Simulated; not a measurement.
Single-point calculation of Ti (part 2 of 2)

Ti (slab, 16 atoms in the cell); DFT PBE+D3(BJ), scalar-relativistic, plane waves, PAW, no spin polarisation; cutoff 420 eV, 4×4×1 k-mesh, Gaussian smearing of 0.1 eV. The structure derives from an entry of the Crystallography Open Database. It belongs to a series of runs on one base structure; here: the slab at its places in the relaxed adsorbed structure.

### Output, continued
```
  k-point 2: bands = ["-54.9628", "-54.9536", "-54.9460", "-54.9432", "-54.9059", "-54.8971", "-54.8896", "-54.8886", "-54.7042", "-54.6873", "-54.6384", "-54.6314", "-54.6219", "-54.6203", "-54.6203", "-54.6038", "-31.4223", "-31.4150", "-31.4105", "-31.4007", "-31.3927", "-31.3848", "-31.3740", "-31.3713", "-31.3673", "-31.3567", "-31.3477", "-31.3377", "-31.2733", "-31.2592", "-31.2360", "-31.2036", "-31.1870", "-31.1835", "-31.1829", "-31.1757", "-31.0754", "-31.0734", "-31.0639", "-31.0639", "-31.0175", "-31.0166", "-30.9816", "-30.9766", "-30.9691", "-30.9677", "-30.9607", "-30.9586", "-30.8853", "-30.8852", "-30.8846", "-30.8742", "-30.8270", "-30.8220", "-30.8144", "-30.8083", "-30.8071", "-30.7961", "-30.7657", "-30.7535", "-30.7175", "-30.7147", "-30.6808", "-30.6791", "-2.5970", "-2.5925", "-1.5536", "-1.5417", "-0.4953", "-0.4868", "-0.1037", "-0.1025", "-0.0879", "-0.0814", "0.0201", "0.0435", "0.3685", "0.3692", "0.3727", "0.3752", "0.6931", "0.6991", "0.8583", "0.8625", "0.8665", "0.8747", "0.9598", "1.0235", "1.0307", "1.0569", "1.1833", "1.2581", "1.6588", "1.6648", "1.7376", "1.7684", "1.8408", "1.8720", "2.2166", "2.2291", "2.2438", "2.2546", "2.2589", "2.3241", "2.6207", "2.6425", "2.7666", "2.7766", "2.8268", "2.8879", "2.8891", "2.9471", "3.1025", "3.1430", "3.1920", "3.2120"]
  k-point 5: bands = ["-54.9433", "-54.9299", "-54.9256", "-54.9256", "-54.9209", "-54.9209", "-54.9111", "-54.9102", "-54.6811", "-54.6600", "-54.6600", "-54.6543", "-54.6245", "-54.6196", "-54.6196", "-54.6092", "-31.3692", "-31.3621", "-31.3520", "-31.3520", "-31.3365", "-31.3365", "-31.3275", "-31.3259", "-31.2357", "-31.2260", "-31.2244", "-31.2244", "-31.2170", "-31.2141", "-31.2141", "-31.2022", "-31.1988", "-31.1920", "-31.1882", "-31.1882", "-31.1799", "-31.1793", "-31.1793", "-31.1639", "-31.0632", "-31.0519", "-31.0519", "-31.0379", "-30.9755", "-30.9755", "-30.9672", "-30.9576", "-30.9156", "-30.9070", "-30.9070", "-30.9055", "-30.8378", "-30.8288", "-30.8267", "-30.8267", "-30.8175", "-30.7975", "-30.7964", "-30.7964", "-30.7348", "-30.7348", "-30.7330", "-30.7302", "-1.5727", "-1.5618", "-1.5606", "-1.5606", "-0.5574", "-0.5574", "-0.5517", "-0.5498", "0.3926", "0.4166", "0.4219", "0.4219", "0.4707", "0.4766", "0.4875", "0.4875", "1.1948", "1.2379", "1.2379", "1.2561", "1.3462", "1.3514", "1.3514", "1.3549", "1.3774", "1.3774", "1.3978", "1.4584", "1.4648", "1.4855", "1.4855", "1.5084", "1.5088", "1.5091", "1.5091", "1.5156", "1.7949", "1.8006", "1.8006", "1.8225", "2.6289", "2.6825", "2.7311", "2.7311", "2.7518", "2.7634", "2.7677", "2.7677", "2.7729", "2.7729", "2.7782", "2.8630"]
```

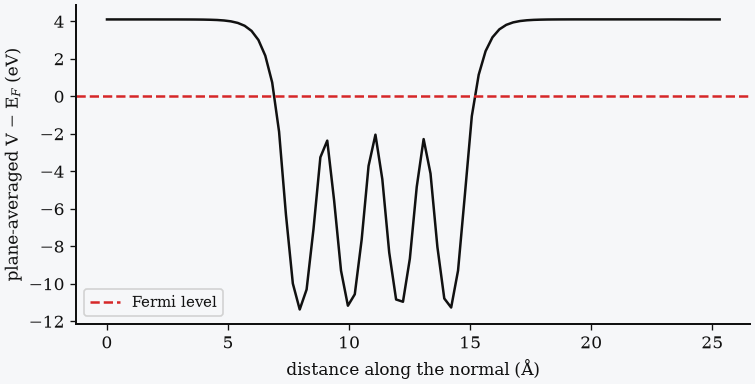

Figure 1. Plane average of the electrostatic potential energy of an electron across the cell, from the Fermi level. The vacuum level lies 4.11 eV above the Fermi level.

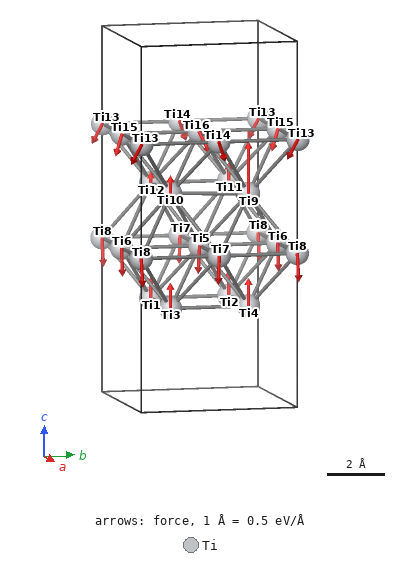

Figure 2. Forces on the atoms as red arrows (ball-and-stick view of the cell of the calculation, with the vacuum cut short, seen slightly off an axis; atoms are numbered from 1 in the order of the input). The largest act on Ti9 (0.93 eV/Å); Ti5, Ti6, Ti7, Ti8 (0.52 eV/Å); Ti4 (0.50 eV/Å); Ti2, Ti3 (0.46 eV/Å), among others. The geometry is not a stationary point of this energy.

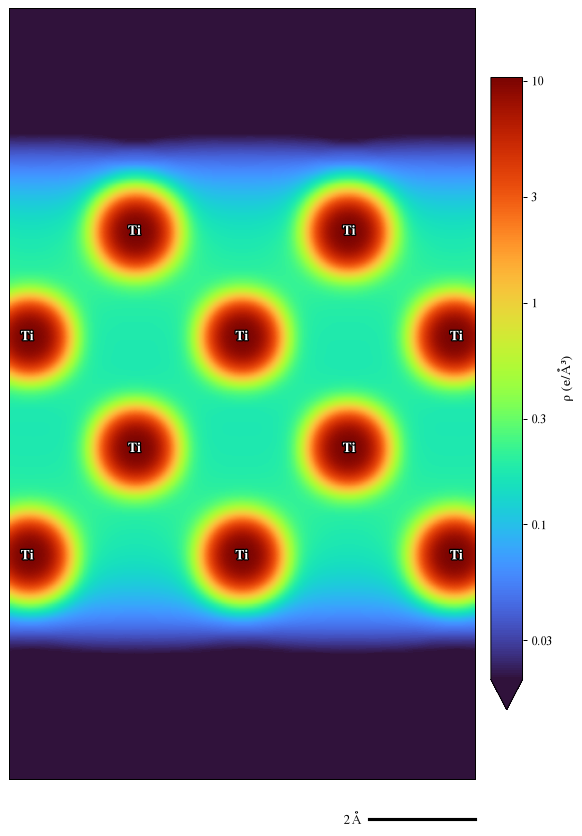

Figure 3. Valence pseudo-density on the (110) plane of the calculation cell, a cut from vacuum to vacuum. The section cuts through Ti sites. Ti–Ti (2.83 Å): ρ is about 0.22 e/Å³ halfway. Ti–Ti (2.86 Å): the density is about 0.21 e/Å³ at the midpoint. Ti–Ti (2.92 Å): the density is about 0.19 e/Å³ at the midpoint. The density dies away to nearly zero in the vacuum. The fields are those of the smooth PAW valence density.

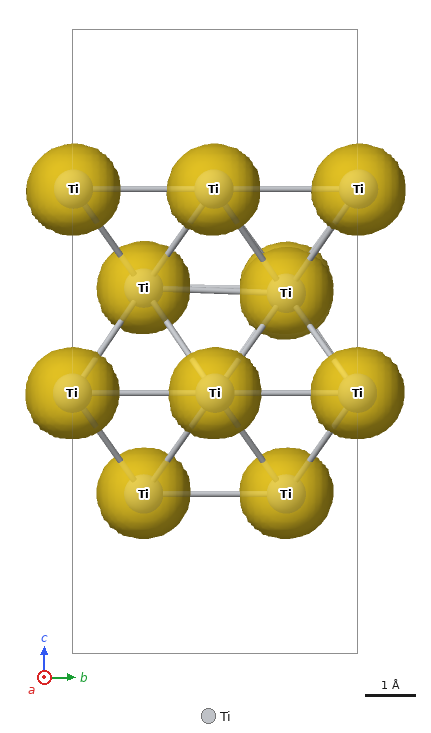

Figure 4. Isosurface of the valence charge density (pseudo) at 0.5 e/Å³ (yellow), seen along the a axis. Sticks mark near contacts. At this value the density breaks into separate islands; it holds about 75 % of the electrons treated as valence (semicore included). It is pinched off along the Ti–Ti (2.80 Å), Ti–Ti (2.86 Å) and Ti–Ti (2.90 Å) contacts. On the grid the lowest density along these lines, outside the cores, is 0.23 e/Å³ (Ti–Ti, 2.80 Å), 0.21 e/Å³ (Ti–Ti, 2.86 Å) and 0.19 e/Å³ (Ti–Ti, 2.90 Å).

This output came from the following input.

### Input file
```yaml
crystal:
  lattice:
    - [5.7102790035, 0.0, 0.0]
    - [0.0, 5.7102790035, 0.0]
    - [0.0, 0.0, 25.5856655087]
  atoms:
    - { symbol: Ti, position: [0.25, 0.25, 0.3126750796] }
    - { symbol: Ti, position: [0.25, 0.75, 0.3126750796] }
    - { symbol: Ti, position: [0.75, 0.25, 0.3126750796] }
    - { symbol: Ti, position: [0.75, 0.75, 0.3126750796] }
    - { symbol: Ti, position: [0.5, 0.5, 0.3915820951] }
    - { symbol: Ti, position: [0.5, 0.0, 0.3915820951] }
    - { symbol: Ti, position: [0.0, 0.5, 0.3915820951] }
    - { symbol: Ti, position: [0.0, 0.0, 0.3915820951] }
    - { symbol: Ti, position: [0.75, 0.75, 0.4697721657] }
    - { symbol: Ti, position: [0.75, 0.25, 0.473824793] }
    - { symbol: Ti, position: [0.25, 0.75, 0.473824793] }
    - { symbol: Ti, position: [0.25, 0.25, 0.4741610413] }
    - { symbol: Ti, position: [0.0036436278, 0.0036436278, 0.551336018] }
    - { symbol: Ti, position: [0.0036436278, 0.4963563722, 0.551336018] }
    - { symbol: Ti, position: [0.4963563722, 0.0036436278, 0.551336018] }
    - { symbol: Ti, position: [0.4963563722, 0.4963563722, 0.551336018] }
basis:
  ecutwfc: 420
kpoints:
  mp_grid: { grid: [4, 4, 1] }
hamiltonian:
  xc: pbe
  dispersion: d3bj
scf:
  occupations: { method: gaussian, width: 0.1 }
output:
  forces: true
  eigenvalues: true
  write_density: true
  volumetric_format: npy
efield:
  axis: 3
  dipole_correction: true
  ramp_width: 0.04
```

Run as:
```bash
dft run input.yaml --threads 4 --pin off --max-ram 10240MiB --backend cpu --events-out ev --progress --plain --runs-dir out
```

### Key numbers

| quantity | value |
| --- | --- |
| outcome | converged |
| electrons treated | 192 |
| free energy | −39993.9667 eV |
| work function, top face | 4.11 eV |
| work function, bottom face | 4.10 eV |
| Fermi energy | 1.811 eV |
| gap on the k-point mesh | none (metallic) |
| work function (upper face) | 4.11 eV |
| largest force (length of the vector) | 0.932 eV/Å |
| hardware | 4 threads of Intel Xeon (Granite Rapids), 32 GiB of memory available, shared host |
| wall time | 6.7 s (CPU time 26 s) |
| peak memory | 1.9 GiB |
